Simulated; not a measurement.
The coordinates of a crystal:

```
B N O
1.0
     2.50644    0.00000    0.00000
    -1.25322    2.17064    0.00000
     0.00000    0.00000   32.23370
B N O
5 5 1
Direct
  0.66667 0.33333 0.27525
  0.33333 0.66667 0.37789
  0.64732 0.32366 0.48080
  0.26823 0.63412 0.58372
  0.71885 0.35942 0.68865
  0.33333 0.66667 0.27525
  0.66667 0.33333 0.37789
  0.31399 0.65699 0.48081
  0.60157 0.30079 0.58372
  0.38610 0.69305 0.68139
  0.07594 0.53797 0.72475
```

> Describe what this structure looks like.

The structure is one of B₅N₅O. Content of the cell: 5 B, 5 N, 1 O (Z = 1). With all contacts inside bonding distance counted, the coordination numbers are B 3 to 4 (mean 3.2), N 3 to 4 (mean 3.2) and O 2.

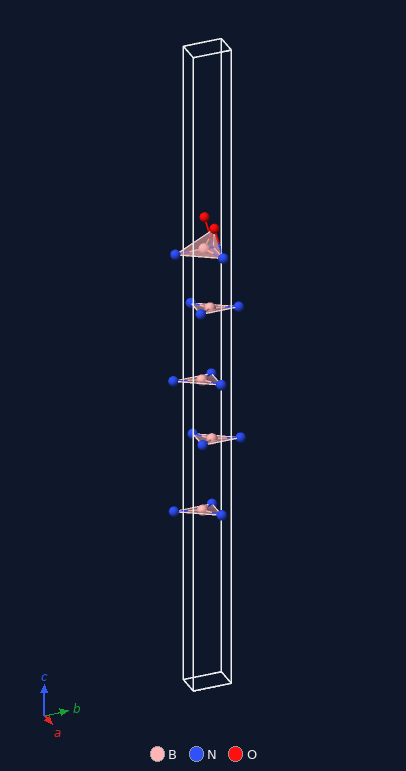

The crystal in a polyhedral representation, seen slightly off an axis. The edges of the simulation cell are marked. A few atoms beyond the faces are included. Colours: boron pink, nitrogen blue, oxygen red.

The structure comes from a structure as deposited in the Crystallography Open Database, from which, or from its relaxed cell, a slab was cut and an adsorbate added. The atoms were relaxed in a fixed cell with DFT PBE+D3(BJ), scalar-relativistic, plane waves, PAW, but for four held in place.

The PBE+D3(BJ) relaxation behind this (11 atoms in its input) took 5.2 min on one thread of Intel Xeon 6975P-C (Granite Rapids), with a peak memory of 0.75 GiB. The command was `dft run input.yaml --threads 1 --pin off --max-ram 2560MiB --backend cpu --events-out ev --progress --plain --runs-dir out`. The host was shared with other jobs. The program was a development build.
